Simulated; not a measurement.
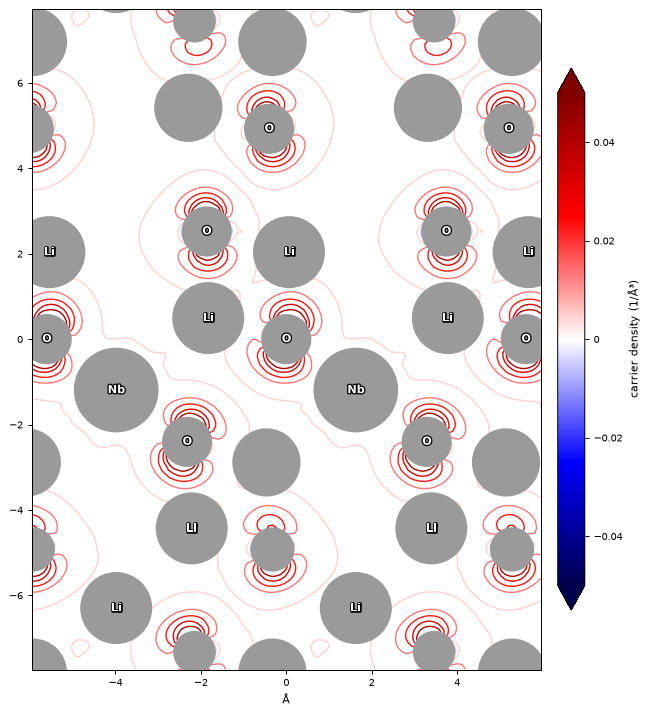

Li$_{7}$NbO$_{6}$. Where the hole sits when 0.25 electron is taken from the 14-atom cell of the calculation (uniform compensating background, atoms fixed); the change of density for each carrier, counted positive where the carrier is: a map on the (100) plane of the conventional cell, with grey discs over the atomic cores. Cores are masked to 0.8 Å (Li), 1.0 Å (Nb) and 0.6 Å (O).

Space group R3; not relaxed (largest force 0.5 eV/Å); the calculation finds a residual pressure of about −6 GPa at this fixed cell. The cell comes from a database of computed structures, not from a measurement.

Theory: DFT r2SCAN, scalar-relativistic, plane waves, PAW.

Core electrons are frozen (PAW), so the fields are smoothed inside the atomic spheres.

### Describe the change of density.

Summed over atomic cells sized by the Bader volumes, the hole divides as O about 90 %, Li little and Nb little; the most favoured element is O, which fills 75 % of the volume.
Over the whole cell, outside the cores, it is densest at the edge of the masked core of O.
The counter-flow of charge adds up to under 0.1 e for each carrier.
These are shares of the net change, screening included; the states that take the carrier can be more concentrated.

Run times: 33 s (hole) and 34 s (base cell), on 4 threads of Intel(R) Xeon(R) 6975P-C (Granite Rapids) (shared host).
